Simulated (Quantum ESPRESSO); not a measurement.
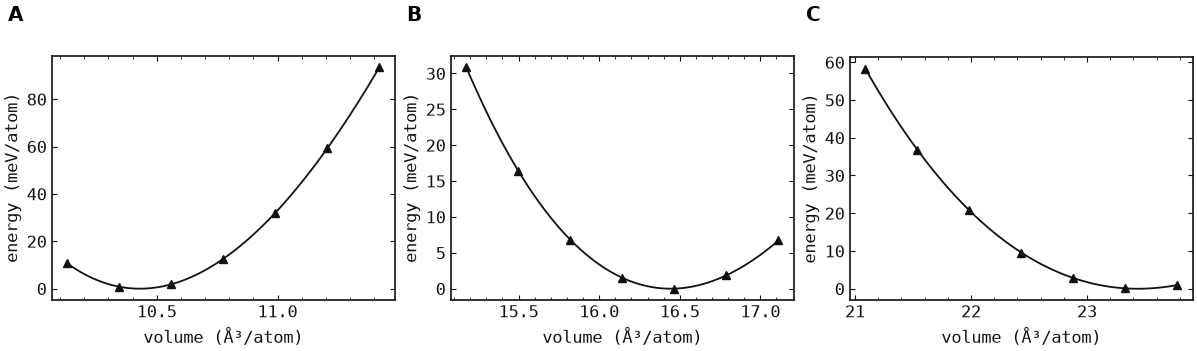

Each panel shows the energy against volume for one of these solids: As, Cmce (No. 64); P, R-3m (No. 166); TaN, P-6m2 (No. 187).

Method: plane-wave DFT, no spin polarisation; energies at scaled volumes of the given cell, shape and fractions fixed, counted from the fit's minimum, third-order Birch-Murnaghan fit (Quantum ESPRESSO 7.5). Level: r2SCAN.

**Match the panels to the solids.**

A is TaN (energy from 0.83 meV/atom to 93.52 meV/atom, V0 10.43 Å³/atom, B0 374 GPa); B is P (energy from 0.01 meV/atom to 30.86 meV/atom, V0 16.44 Å³/atom, B0 85.8 GPa); C is As (energy from 0.10 meV/atom to 58.35 meV/atom, V0 23.44 Å³/atom, B0 66.1 GPa).

For As, limits of the calculation: coarse k mesh; potentials made for another functional; the atomic fractions, and in a volume scan the shape, are frozen while scaling, which makes layered, chain and framework solids too stiff.

For P, limits of the calculation: potentials made for another functional; the atomic fractions, and in a volume scan the shape, are frozen while scaling, which makes layered, chain and framework solids too stiff.

For TaN, limits of the calculation: potentials made for another functional; the atomic fractions, and in a volume scan the shape, are frozen while scaling, which makes layered, chain and framework solids too stiff.

Wall-clock times: r2SCAN single point (6 runs, 4 atoms), 58 to 61 s each; r2SCAN equation of state (3 runs, 2 to 4 atoms), 5.4 to 6.9 min each. They ran on 2 MPI ranks of AMD EPYC 9R45 (Zen 5) or Arm Neoverse V2. Launch command: `OMP_NUM_THREADS=1 mpirun -n 2 pw.x -nk 2 -in pw.in > pw.out`. Each time covers all that its run computed. The hosts were shared with other jobs, which can slow a run.
